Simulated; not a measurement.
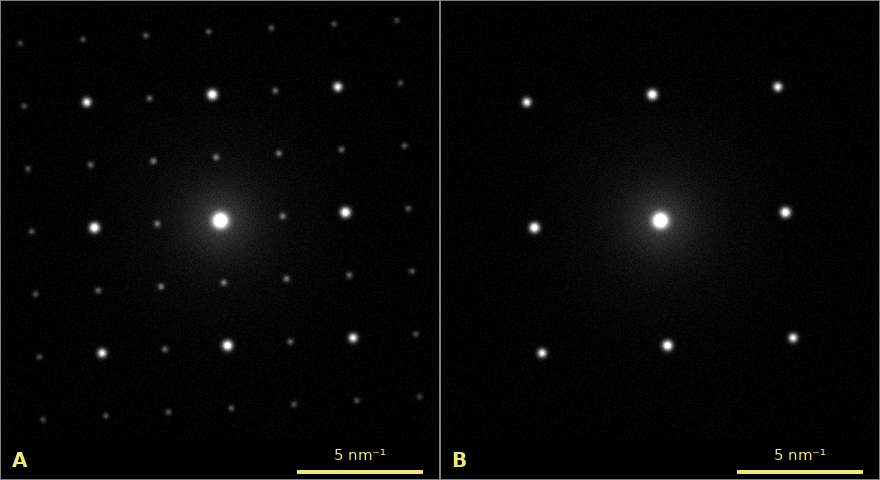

Two kinematic electron diffraction simulations (200 kV, B = 0.5 Å²) along [001] of TiPt₃, space group Pm-3m (No. 221), a = 3.953 Å. In one, Ti and Pt are ordered as in the structure; in the other they share their sites at random (average scattering factor, positions unchanged, diffuse scattering left out). Structure: coordinates from a relaxation (final pressure about -6 GPa) with DFT, PAW plane waves, r2scan.

### Which pattern belongs to the ordered crystal, and which reflections tell?

A is ordered. It has superlattice reflections such as 0 1 0, 1 0 0, 1 -1 0, 1 1 0 (d = 3.95 Å for the first), whose structure factor is proportional to f(Ti) − f(Pt); they vanish when the two elements are mixed, because the mixed crystal has a smaller primitive cell, and only the fundamental reflections remain.

Time and hardware: the run behind this (4 atoms in its input) needed 17 s of wall time on 2 threads of Arm Neoverse V2. The host was shared with other jobs. The program was a development build.
